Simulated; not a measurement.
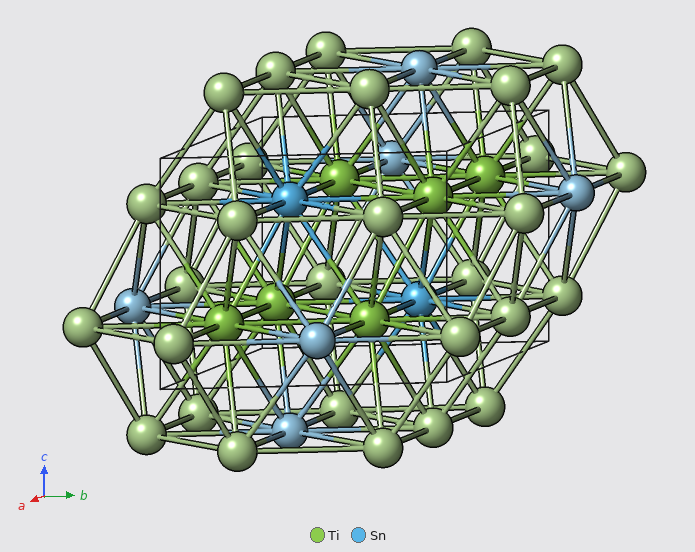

A ball-and-stick rendering, viewed slightly off an axis. The outline marks the conventional unit cell. Every bond is drawn to its end, so some atoms lie outside the box, in fainter colours. Cell: a = 5.92 Å, b = 5.92 Å, c = 4.76 Å, α = 90.00°, β = 90.00°, γ = 120.00°.

The starting point was a structure listed in the Materials Project. Earlier steps of the study may have refined or changed the cell and positions. It was run through an electronic-structure code as a DFT input.

### Characterise what is shown.

The formula is Ti3Sn. Space group P6_3/mmc (No. 194), lattice primitive hexagonal. Content of the cell: 6 Ti, 2 Sn (Z = 2). Ti bonds to eight Ti and four Sn in an anticuboctahedral arrangement (about 2.9 to 3.0 Å to Ti, 3.0 Å to Sn). Each Sn is bonded to twelve Ti in an anticuboctahedral arrangement at about 2.9 Å. The bonds build a three-dimensional framework.

The numbers come from DFT PBEsol, scalar-relativistic, plane waves, PAW, using a basis cut at 420 eV, Brillouin-zone sampling on a 6×6×8 mesh, Gaussian smearing of 0.1 eV, no spin polarisation.

### What does the calculation say: metal or gapped?

No gap: in this calculation bands cross the Fermi level.

### What charge does Bader's analysis assign to each element?

Ti +0.49 e; Sn -1.48 e.

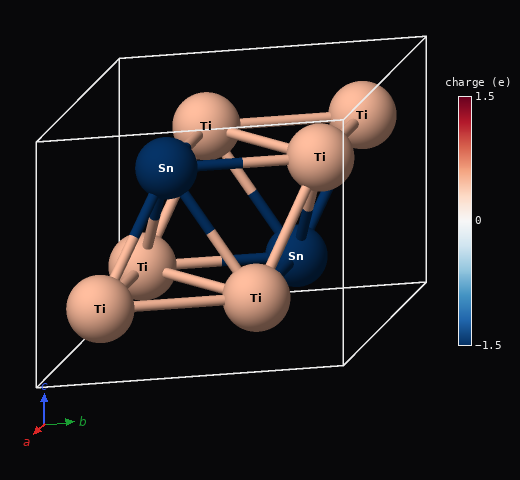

The atoms coloured by those charges. The run's cell of 8 atoms is drawn.

### Is this an equilibrium geometry for the method given?

No. All forces vanish to within 0.01 eV/Å. The pressure is -4.5 GPa, so the cell would contract.

Timing: the PBEsol single point behind this (8 atoms in its input) took 58 s of wall time on 2 threads of Arm Neoverse V2, with a peak memory of 0.94 GiB. Command: `dft run input.yaml --threads 2 --pin off --max-ram 5120MiB --backend cpu --events-out ev --progress --plain --runs-dir out`. The host was shared, so the time is rough. The program was a development build.
